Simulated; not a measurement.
## BN: a failed or faulty run and its cure

System: BN (Cm, 12 atoms in the cell).
Method of run A: DFT, r2SCAN, plane waves, PAW.

The structure derives from a Materials Project entry. Text and figures count atoms from 1; the logs count them from 0 in places.

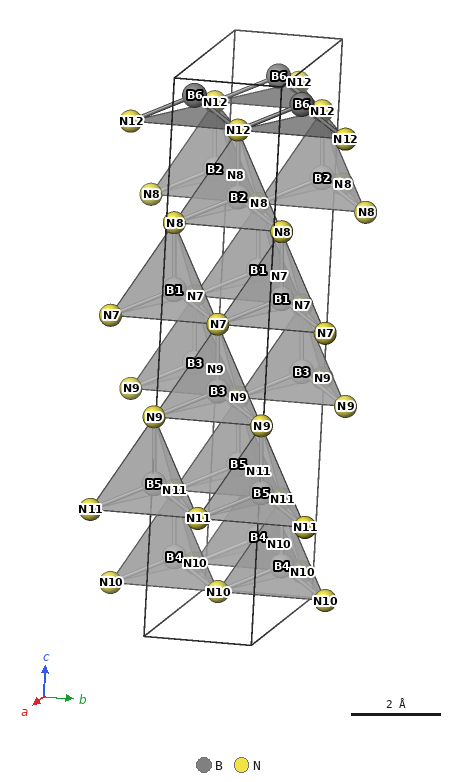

Figure 1. The structure (polyhedral view of the cell 2 times as large as that of the calculation, set on its symmetry axes, seen slightly off an axis; polyhedra are completed across the faces of the cell; atoms are numbered from 1 in the order of the input).

### Input file, run A
```yaml
crystal:
  lattice:
    - [1.8048137541, -1.8048137541, 0.0]
    - [1.8048137541, 0.0, -1.8048137541]
    - [8.1216618934, 6.3168481394, 7.2192550164]
  atoms:
    - { symbol: b, position: [0.8021, 0.0, 0.3958] }
    - { symbol: B, position: [0.2187666667, 0.3333333333, 0.2291333333] }
    - { symbol: B, position: [0.3854333333, 0.6666666667, 0.5624666667] }
    - { symbol: B, position: [0.5521, 1.0, 0.8958] }
    - { symbol: B, position: [-0.0312333333, 0.3333333333, 0.7291333333] }
    - { symbol: B, position: [0.6354333333, 0.6666666667, 0.0624666667] }
    - { symbol: "N", position: [0.4479333333, 0.6666666667, 0.4374666667] }
    - { symbol: "N", position: [-0.1354, 0.0, 0.2708] }
    - { symbol: "N", position: [0.0312666667, 0.3333333333, 0.6041333333] }
    - { symbol: "N", position: [0.1979333333, 0.6666666667, 0.9374666667] }
    - { symbol: "N", position: [-0.3854, 0.0, 0.7708] }
    - { symbol: "N", position: [0.2812666667, 0.3333333333, 0.1041333333] }
basis:
  ecutwfc: 500
kpoints:
  mp_grid: { grid: [10, 10, 2] }
hamiltonian:
  xc: r2scan
scf:
  occupations: { method: gaussian, width: 0.05 }
  max_iter: 50
output:
  forces: true
  eigenvalues: true
  stress: true
```

Command:
```bash
dft run input.yaml --threads 2 --pin off --max-ram 5120MiB --backend cpu --events-out ev --progress --plain --runs-dir out
```

Hardware: 2 threads of Arm Neoverse V2, 24 GiB of memory available, shared host.

### Output (run A)
```
Error: YAML parse error: error: line 7 column 17: `b` is not an element symbol (H … Og, case-exact)
 --> <input>:7:17
  |
5 |     - [8.1216618934, 6.3168481394, 7.2192550164]
6 |   atoms:
7 |     - { symbol: b, position: [0.8021, 0.0, 0.3958] }
  |                 ^ `b` is not an element symbol (H … Og, case-exact)
8 |     - { symbol: B, position: [0.2187666667, 0.3333333333, 0.2291333333] }
9 |     - { symbol: B, position: [0.3854333333, 0.6666666667, 0.5624666667] }
  |
```

What went wrong, and how is the input to be mended?

This input holds a deliberate fault: an unknown element (`crystal.atoms[0].symbol`). The program refused the input: “YAML parse error: error: line 7 column 17: `b` is not an element symbol (H … Og, case-exact) --> <input>:7:17 | 5 | - [8.1216618934, 6.3168481394, 7.2192550164] 6 | atoms: 7 | - { symbol: b, position: [0.8021, 0.0, 0.3958] } | ^ `b` is not an element symbol (H … Og, case-exact) 8 | - { symbol: B, position: …”

A run of the same system that converges differs from this input as follows (lines with − go, lines with + come):
```diff
-    - { symbol: b, position: [0.8021, 0.0, 0.3958] }
+    - { symbol: B, position: [0.8021, 0.0, 0.3958] }
-  max_iter: 50
```

### Output, shortened to warnings, some set-up lines, iterations and results (run B)
```
Warning: crystal.symmetry: narrowed to the stabiliser of the k-point mesh — unitary ops 2 → 1; excluded 1 operation that carries a point of the 10×10×2 mesh (shift [0, 0, 0]) off the mesh (the run samples exactly the mesh kpoints.mp_grid names, as under crystal.symmetry.detect: false, and its converged state has the mesh's symmetry, not the crystal's; ε∞, the Born charges and the force constants …
Basis set: ecut = 500 eV, 1801 PW (Γ), exchange–correlation on 80×80×384 points (64 copies of the dense FFT grid, shifted against one another)
Symmetry: 1 space group operations
k-points: 104 of 200 (time reversal used)
Initial density: superposition of atomic densities (neutral atoms: chi_scale 0, normalization atom), corrected by the library's trained network
[...]
SCF iter   1: F=—  HF=-3260.533872 eV  |F-HF|=—  |Δ(HF+E_count)|=         —  Δρ=1.35e-2  dr2=1.34e-1  dr2_τ=1.92e0  ethr=1.77e-3  ⟨swp⟩=6.2  Hψ=17806  notcnv=0  defer=272
SCF iter   2: F=—  HF=-3261.082362 eV  |F-HF|=—  |Δ(HF+E_count)|=   5.48e-1  Δρ=7.70e-3  dr2=4.92e-2  dr2_τ=2.92e-3  ethr=2.80e-4  ⟨swp⟩=3.2  Hψ=8294  notcnv=0  defer=668
SCF iter   3: F=—  HF=-3261.078539 eV  |F-HF|=—  |Δ(HF+E_count)|=   3.82e-3  Δρ=4.46e-3  dr2=1.75e-2  dr2_τ=5.46e-4  ethr=1.02e-4  ⟨swp⟩=3.7  Hψ=5885  notcnv=0  defer=257
SCF iter   4: F=—  HF=-3261.076533 eV  |F-HF|=—  |Δ(HF+E_count)|=   2.01e-3  Δρ=2.19e-3  dr2=2.86e-3  dr2_τ=1.64e-4  ethr=3.65e-5  ⟨swp⟩=2.3  Hψ=4725  notcnv=0  defer=274
SCF iter   5: F=—  HF=-3261.076202 eV  |F-HF|=—  |Δ(HF+E_count)|=   3.32e-4  Δρ=6.82e-4  dr2=3.03e-4  dr2_τ=3.35e-5  ethr=5.95e-6  ⟨swp⟩=2.2  Hψ=4677  notcnv=0  defer=171
SCF iter   6: F=—  HF=-3261.076191 eV  |F-HF|=—  |Δ(HF+E_count)|=   1.03e-5  Δρ=1.77e-4  dr2=2.27e-5  dr2_τ=1.65e-6  ethr=6.31e-7  ⟨swp⟩=2.6  Hψ=5031  notcnv=0  defer=171
SCF iter   7: F=—  HF=-3261.076190 eV  |F-HF|=—  |Δ(HF+E_count)|=   1.11e-6  Δρ=8.63e-5  dr2=2.06e-6  dr2_τ=1.91e-7  ethr=4.72e-8  ⟨swp⟩=2.2  Hψ=4398  notcnv=0  defer=171
SCF iter   8: F=—  HF=-3261.076191 eV  |F-HF|=—  |Δ(HF+E_count)|=   1.12e-6  Δρ=3.66e-5  dr2=4.77e-7  dr2_τ=3.77e-8  ethr=4.29e-9  ⟨swp⟩=2.0  Hψ=5023  notcnv=0  defer=174
SCF iter   9: F=-3261.076192 eV  HF=-3261.076192 eV  |F-HF|=9.80e-9  |Δ(HF+E_count)|=   3.01e-7  Δρ=6.61e-6  dr2=1.05e-8  dr2_τ=1.13e-9  ethr=2.08e-10  ⟨swp⟩=9.9  Hψ=16300  …
SCF 1 converged in 9 iterations: F = -3261.076192 eV  dr2 = 1.05e-8
SCF converged after 9 iterations
Free energy (F): -3261.076192 eV
Harris-Foulkes:  -3261.076192 eV  (|F-HF|=9.80e-9)
Internal energy: -3261.076192 eV  (E = F + TS)
E sigma→0 (E₀):  -3261.076192 eV
Fermi energy:    13.398050 eV
--- Per-component energies (eV) ---
  E_band       = 140.023004
  E_kinetic    = 1114.676455
  E_local      = -1035.864421  (includes V_loc(G=0)·N_el)
  E_nonlocal   = 335.586746
  E_hartree    = 294.088066
  E_xc         = -553.387463
  E_vxc        = -766.141087  (∫ρ·V_xc dr)
  E_paw        = -1256.490566  (= ΣΔE_a)
  E_vpaw       = -138.471925  (= ΣTr[D̂ρ^β])
  E_aug_tail   = 0.000110  (compensation charges beyond the density's cutoff)
  E_vtau       = 42.062113  (kinetic-family band-sum trace: ∫τ·v_τ [+ j·A + Jᵃ·Aᵃ] dr)
  E_ewald      = -2159.397078
  E_core_change = -0.288040  (= ΣΔE_core)
  E_smearing   = -0.000000  (= −TS)
  E_closure    = -0.000000  (closes the sum)
  Σ components = -3261.076192   (vs F -3261.076192, Δ=0.00e0)
--- Forces (eV/Å), atoms counted from 1 ---
  atom   1  B      0.11431110     0.11431082     0.12421175
  atom   2  B      0.13018509     0.13018248     0.53518940
  atom   3  B      0.11358712     0.11358457     0.11425679
  atom   4  B      0.15095673     0.15095548    -0.80505220
  atom   5  B      0.10458467     0.10458454     0.10207145
  atom   6  B      0.83203861     0.83203943     0.52527549
  atom   7  N     -0.11730129    -0.11730019    -0.11149014
  atom   8  N     -0.11301863    -0.11300992    -0.09952788
  atom   9  N     -0.11791196    -0.11791332    -0.11750004
  atom  10  N     -0.97661114    -0.97660957    -1.86291814
  atom  11  N     -0.22957272    -0.22956723    -0.22996487
  atom  12  N      0.10869357     0.10869088     1.82537738
  max |Σ_I F_I| component: 7.10e-5 eV/Å
--- Stress (GPa, compression-positive) ---
       -5.283480       6.503926       7.451913
        6.503926      -5.283345       7.451981
        7.451913       7.451981      14.444989
  P = ⅓ Tr σ = 1.2927 GPa (12.927 kbar)
```

### The two runs side by side

| quantity | run A | run B |
| --- | --- | --- |
| outcome | refused | converged |
| free energy per atom (eV) | – | −271.7563 |
| gap on the mesh (eV) | – | 3.34 |
| pressure (GPa) | – | 1.29 |
| volume per atom (Å³) | – | 5.88 |
| largest force (eV/Å) | – | 2.319 |
| SCF iterations | – | 9 |
| irreducible k-points | – | 104 |
| plane waves at Γ | – | 1801 |

Notes on run B: Warnings of the run: the k-point mesh lowers the symmetry that the run can use.
